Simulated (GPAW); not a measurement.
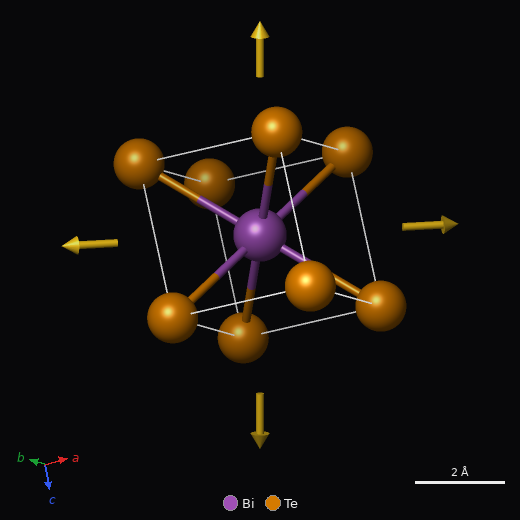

BiTe, space group R-3m (No. 166). The run's cell of 2 atoms is drawn unstrained, with atoms on its boundary repeated; the arrows mark the Cartesian directions x and y, along which it is stretched or compressed while the other dimension is held. The atoms keep their fractional positions. The cell is a structure listed in the Materials Project. It needn't be the stable form of this composition.

Alike in all runs: GPAW 26.7.0; functional PBEsol; potentials PAW data sets generated in the run's folder for this functional; cutoff 600 eV; k mesh 7 × 7 × 7 on the run's cell of 2 atoms; occupations fermi-dirac, width 0.05 eV; no spin polarisation; no spin-orbit coupling. Stress is positive in compression, averaged over the directions named.

| strain (%) | ΔE (meV/atom) | stress along x/y (GPa) | stress across, z (GPa) |
| --- | --- | --- | --- |
| −4 | -0.3 | 2.77 | 1.26 |
| −2 | -11.2 | -0.14 | -0.87 |
| −1 | -8.2 | -1.42 | -1.70 |
| 0 | 0.0 | -2.60 | -2.40 |
| +1 | ? | ? | ? |
| +2 | 30.7 | -4.66 | -3.47 |
| +4 | 78.6 | -6.35 | -4.23 |

> How stiff is the crystal along the strain, and what belongs in the row left out?

The slope at zero strain is -114 GPa per unit strain, so the clamped-ion biaxial stiffness at fixed height (C11 + C12 in these axes where the plane is isotropic) is about 110 GPa. The fit puts the stress at +1 % at -3.69 GPa. The run gave -3.68 GPa along, -2.98 GPa across and ΔE = 13.1 meV/atom.

> At which strain does the stress along the strained direction vanish?

Near −2.1 %: the cell as given is stretched along it at this level of theory (-2.6 GPa), so the energy is least there and not at zero.

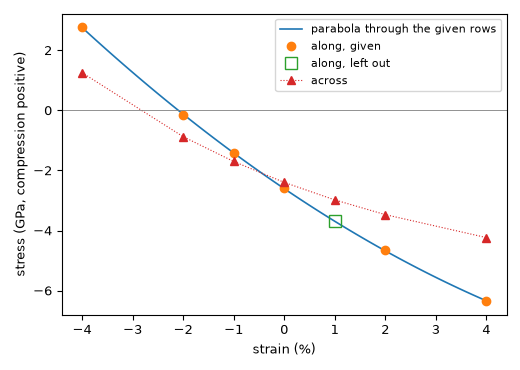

Stress against strain.

Caveat: the density grid can change from cell to cell, which puts small steps into energies and stress; the slope belongs to a cell under 3 GPa of tension, not to the crystal at rest; spin-orbit coupling is left out, which matters for Bi, in volumes and forces too.

Time and hardware: 7 timed runs behind this (PBEsol single point; inputs of 2 atoms) needed 27 to 34 s of wall time each (median 31 s), on one thread of Intel Xeon Platinum 8375C (Ice Lake). The hosts were shared with other jobs.
